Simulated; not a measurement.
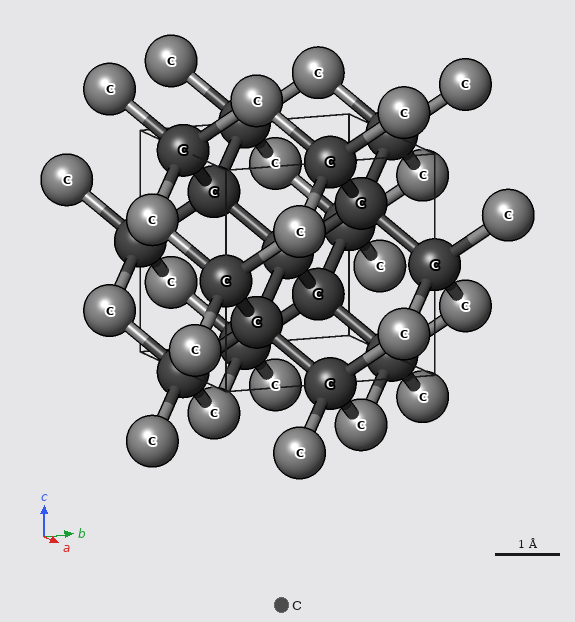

The input geometry (ball-and-stick view of the cell 4 times as large as that of the calculation, set on its symmetry axes, seen slightly off an axis; neighbours outside the cell are drawn fainter).

## Field-gradient calculation of C

- system: C (Fd-3m, 2 atoms in the cell)
- method: DFT, LDA, PAW with the program's default frozen-core files, scalar-relativistic, no spin polarisation

The structure derives from an entry of the Crystallography Open Database. It belongs to a series of runs on one base structure; here: volume scaled by 0.99, PAW files.

### What the program printed
```
Engine: dft, aarch64-unknown-linux-gnu
Pseudopotentials: kind: paw
Pseudopotential: C, paw, valence charge 4, recommended cutoff 420 eV (normal), C.paw
Functional definition: SPW92
  exchange = slater_x
  correlation = pw_c
Crystal: 2 atoms, lattice volume = 11.231 Å³
Basis set: ecut = 420 eV, 229 PW (Γ)
Bands: 8, of which v1, the nominal top of the filled ones, is band 4 counted from 1 (3 counted from 0)
Symmetry: 48 space group operations
Space group: Fd-3m (ITA 227), of the structure as read, at distance tolerance 2.2e-5 Å
k-points: 145 of 4096
Non-local potential: C, projectors of the file, l = 0: 2, l = 1: 2, l = 2: 1
PAW form: soft (Blöchl's): semilocal exchange-correlation on the pseudo side does not see the compensation charge
PAW frozen core: C, regenerated for the run's functional, and the local potential with it (the file was generated under x = pbe(κ = 0.804, μ = 0.2195149727645171), c = pbe(β = 0.06672455060314922))
PAW one-centre angular grid: C, 110 points (default); XC on 64 Gauss nodes
Initial density: superposition of atomic densities (neutral atoms: chi_scale 0, normalization atom), corrected by the library's trained network
Initial wavefunctions: pseudopotential atomic-orbital guess
Functional: x = slater, c = lda
SCF iter   1: F=—  HF=-485.979682 eV  |F-HF|=—  |Δ(HF+E_count)|=         —  Δρ=7.24e-3  dr2=2.08e-3  ethr=1.77e-3  ⟨swp⟩=4.8  Hψ=7494  notcnv=0
preconditioner: auto → none  [insulator: Δε(μ)=4.123 eV  Ē_g=19.627 eV  σ=0.030 eV  W_gap=1.00  n_scr=0 (ndim 8)  ℏωp=31.3 eV  f_vac=0.000  D(μ)=0.00/eV (n_scr^D=0)  ε∞_Penn≈3.5]
SCF iter   2: F=—  HF=-485.979194 eV  |F-HF|=—  |Δ(HF+E_count)|=   4.88e-4  Δρ=3.41e-3  dr2=4.60e-4  ethr=2.60e-5  ⟨swp⟩=1.0  Hψ=2323  notcnv=0
SCF iter   3: F=—  HF=-485.979069 eV  |F-HF|=—  |Δ(HF+E_count)|=   1.25e-4  Δρ=9.65e-5  dr2=9.12e-7  ethr=5.75e-6  ⟨swp⟩=1.0  Hψ=1160  notcnv=0
SCF iter   4: F=—  HF=-485.979070 eV  |F-HF|=—  |Δ(HF+E_count)|=   7.88e-7  Δρ=3.26e-5  dr2=7.51e-8  ethr=1.14e-8  ⟨swp⟩=2.5  Hψ=1699  notcnv=0
iter 5 did not close the SCF: its close was put off for the readings that it lacked (scf_convergence_deferred on its scf_iter line)
SCF iter   5: F=-485.979070 eV  HF=-485.979070 eV  |F-HF|=1.77e-9  |Δ(HF+E_count)|=   1.60e-8  Δρ=5.48e-6  dr2=2.82e-9  ethr=9.39e-10  ⟨swp⟩=2.1  Hψ=1713  notcnv=0
SCF iter   6: F=-485.979070 eV  HF=-485.979070 eV  |F-HF|=1.53e-12  |Δ(HF+E_count)|=   1.29e-9  Δρ=7.63e-7  dr2=1.39e-11  ethr=3.53e-11  ⟨swp⟩=4.2  Hψ=5057  notcnv=0
SCF 1 converged in 6 iterations: F = -485.979070 eV  dr2 = 1.39e-11
  greatest PAW one-centre occupation: 0.637 electrons in one spin orbital (limit 2), on the C atom at site 1 (counted from 0), in its partial waves of l = 0
```

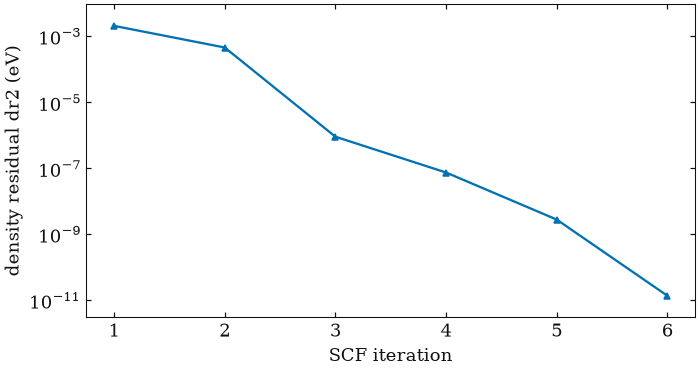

Convergence of the self-consistent field: density residual dr2 against the SCF iteration. The residual falls at every step.

```
SCF converged after 6 iterations
Free energy (F): -485.979070 eV
Harris-Foulkes:  -485.979070 eV  (|F-HF|=1.53e-12)
Internal energy: -485.979070 eV  (E = F + TS)
E sigma→0 (E₀):  -485.979070 eV
Fermi energy:    15.294810 eV
--- Per-component energies (eV) ---
  E_band       = 34.175544
  E_kinetic    = 185.127993
  E_local      = -123.617516  (includes V_loc(G=0)·N_el)
  E_nonlocal   = 55.507015
  E_hartree    = 26.422404
  E_xc         = -96.849951
  E_vxc        = -120.563373  (∫ρ·V_xc dr)
  E_paw        = -183.571544  (= ΣΔE_a)
  E_vpaw       = -15.123397  (= ΣTr[D̂ρ^β])
  E_aug_tail   = 0.000020  (compensation charges beyond the density's cutoff)
  E_ewald      = -349.123155
  E_core_change = 0.125665  (= ΣΔE_core)
  E_smearing   = -0.000000  (= −TS)
  E_closure    = 0.000000  (closes the sum)
  Σ components = -485.979070   (vs F -485.979070, Δ=0.00e0)
--- Forces (eV/Å), atoms counted from 1 ---
  atom   1  C     -0.00000000    -0.00000000     0.00000000
  atom   2  C      0.00000000     0.00000000     0.00000000
  max |Σ_I F_I| component: 5.55e-17 eV/Å
--- Stress (GPa, compression-positive) ---
       -8.837299      -0.000000      -0.000000
       -0.000000      -8.837299      -0.000000
        0.000000      -0.000000      -8.837299
  P = ⅓ Tr σ = -8.8373 GPa (-88.373 kbar)
--- PAW observables at the nuclei: V_zz in 10²¹ V/m², potentials from the cell's mean, atoms counted from 1 ---
  atom   1  C  V_zz =    +0.000000   η = 0.0000   by run symmetry: forbidden
            electrostatic potential = -419.434373 V   contact ρ = 849.713523 e/Å³
  atom   2  C  V_zz =    +0.000000   η = 0.0000   by run symmetry: forbidden
            electrostatic potential = -419.434373 V   contact ρ = 849.713523 e/Å³
--- Band table (eV; the first three rows and the last of 145) ---
  k-point 0: bands = ["-8.2188", "13.2419", "13.2419", "13.2419", "18.8097", "18.8097", "18.8097", "26.9676"]
  k-point 1: bands = ["-8.1099", "12.5093", "13.0505", "13.0505", "19.0594", "19.0594", "19.2628", "27.0387"]
  k-point 2: bands = ["-7.7842", "10.8311", "12.5829", "12.5829", "19.6736", "19.6736", "20.1317", "27.2476"]
  k-point 144: bands = ["1.4019", "1.4019", "4.7911", "4.7911", "23.7328", "23.7328", "25.6845", "25.6845"]
```

### File rho_z.tsv
```
# z_ang	rho[e/angstrom^3]
# format = dft-planar-average/11
# lattice	0.000000000	1.777435407	1.777435407
# lattice	1.777435407	0.000000000	1.777435407
# lattice	1.777435407	1.777435407	0.000000000
# sites	2
# site	6	1.777435407	1.777435407	1.777435407
# site	6	2.666153110	2.666153110	2.666153110
0.000000	4.745012e-1
0.139649	4.231061e-1
0.279297	4.002396e-1
0.418946	4.079194e-1
0.558594	4.454609e-1
0.698243	5.096517e-1
0.837891	5.960603e-1
0.977540	7.014563e-1
1.117188	8.227005e-1
1.256837	9.483061e-1
1.396485	1.052523e0
1.536134	1.104558e0
1.675782	1.086672e0
1.815431	1.005106e0
1.955079	8.862583e-1
2.094728	7.604942e-1
2.234376	6.465137e-1
2.374025	5.503318e-1
```

### File v_z.tsv
```
# z_ang	v_es[eV]	v_tot[eV]
# format = dft-planar-average/11
# xc	lda
# density_cutoff_ev	1680
# datasets	C=:simpson_from_first_knot:soft:shift=-535554
# lattice	0.000000000	1.777435407	1.777435407
# lattice	1.777435407	0.000000000	1.777435407
# lattice	1.777435407	1.777435407	0.000000000
# sites	2
# site	6	1.777435407	1.777435407	1.777435407
# site	6	2.666153110	2.666153110	2.666153110
0.000000	8.963002e0	-2.961126e0
0.139649	1.103467e1	-4.368249e-1
0.279297	1.186472e1	6.052656e-1
0.418946	1.159947e1	2.679617e-1
0.558594	1.014760e1	-1.524460e0
0.698243	7.544824e0	-4.673774e0
0.837891	4.308111e0	-8.595991e0
0.977540	9.967414e-1	-1.267708e1
1.117188	-2.076105e0	-1.653133e1
1.256837	-4.753626e0	-1.989375e1
1.396485	-6.647631e0	-2.226918e1
1.536134	-7.477290e0	-2.331359e1
1.675782	-7.200807e0	-2.296507e1
1.815431	-5.823940e0	-2.123539e1
1.955079	-3.484380e0	-1.830150e1
2.094728	-5.757333e-1	-1.464493e1
2.234376	2.633093e0	-1.064899e1
2.374025	5.968533e0	-6.578956e0
```

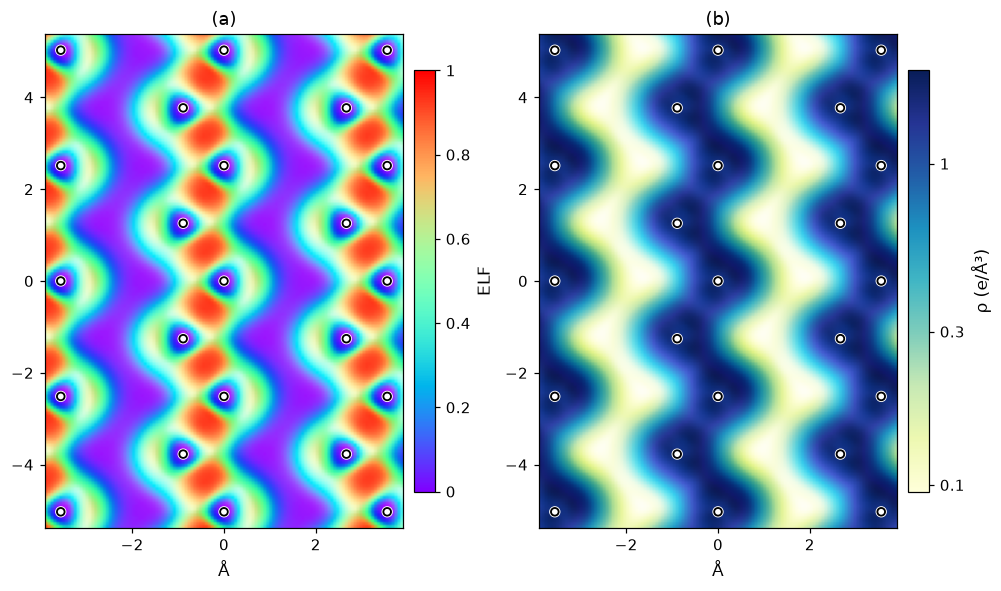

(a) electron localisation function; (b) valence electron density on the (110) plane of the conventional cell. Circles mark the nuclei in the plane (C). The section cuts through C sites. Away from the nuclei the density in this plane falls to 0.1 e/Å³ at its lowest. The plotted fields are those of the smooth pseudo-waves, so they aren't physical inside the PAW spheres.

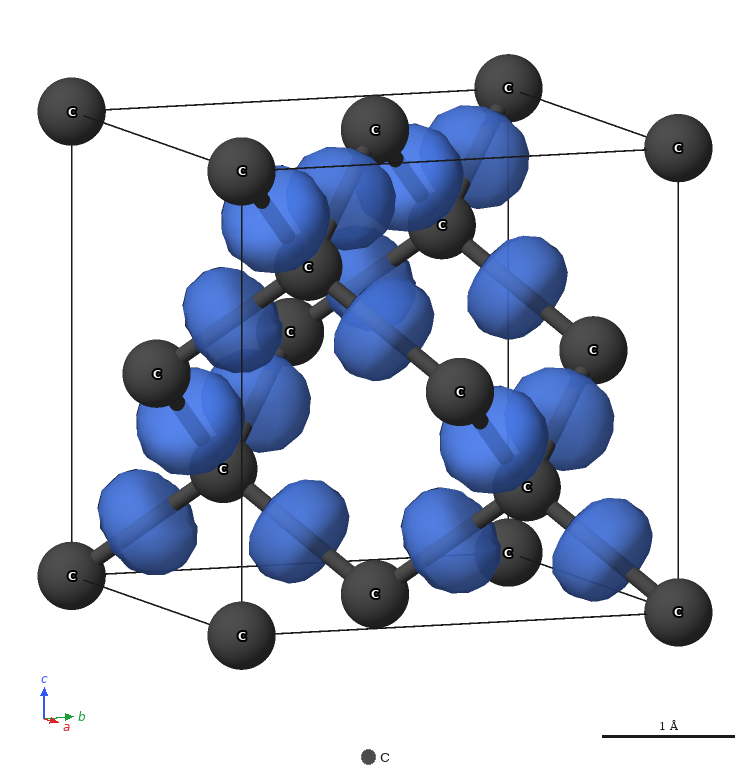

Isosurface of the ELF at 0.8 (blue), seen slightly off an axis. Core shells and regions of very low density are left out. Sticks mark near contacts. The outline is the cell set on symmetry axes. Profiles from the grid: C–C (1.54 Å): the ELF peaks at about 0.95 between the atoms, which marks localised, shared-pair bonding.

The run was set up as follows.

### Input file
```yaml
crystal:
  lattice:
    - [0.0, 1.777435407, 1.777435407]
    - [1.777435407, 0.0, 1.777435407]
    - [1.777435407, 1.777435407, 0.0]
  atoms:
    - { symbol: C, position: [0.5, 0.5, 0.5] }
    - { symbol: C, position: [0.75, 0.75, 0.75] }
kpoints:
  mp_grid: { grid: [16, 16, 16] }
scf:
  occupations: { method: fermi_dirac, width: 0.03 }
hamiltonian:
  xc: lda
  pseudopotentials: { kind: paw }
output:
  forces: true
  stress: true
  eigenvalues: true
  efg: { contact_densities: true }
  write_density: true
  write_potential: true
  elf: true
  volumetric_format: npy
```

Launched with:
```bash
dft run input.yaml --threads 1 --pin off --max-ram 3072MiB --backend cpu --events-out ev --progress --plain --runs-dir out
```

### Summary

```tsv
quantity	value
outcome	converged
space group (tolerance 0.01 Å)	Fd-3m (227)
electrons treated	8
free energy	−485.9791 eV
Fermi energy	15.295 eV
gap on the k-point mesh	4.13 eV
pressure	−8.84 GPa
field gradient V_zz (10²¹ V/m²)	zero at all sites
largest force (length of the vector)	under 0.001 eV/Å
hardware	1 thread of Arm Neoverse V1, 24 GiB of memory available, shared host
wall time	1.9 s
peak memory	0.28 GiB
```

### Notes

The cell is under a tension of 8.8 GPa at this level, so it is not at its volume of zero pressure.
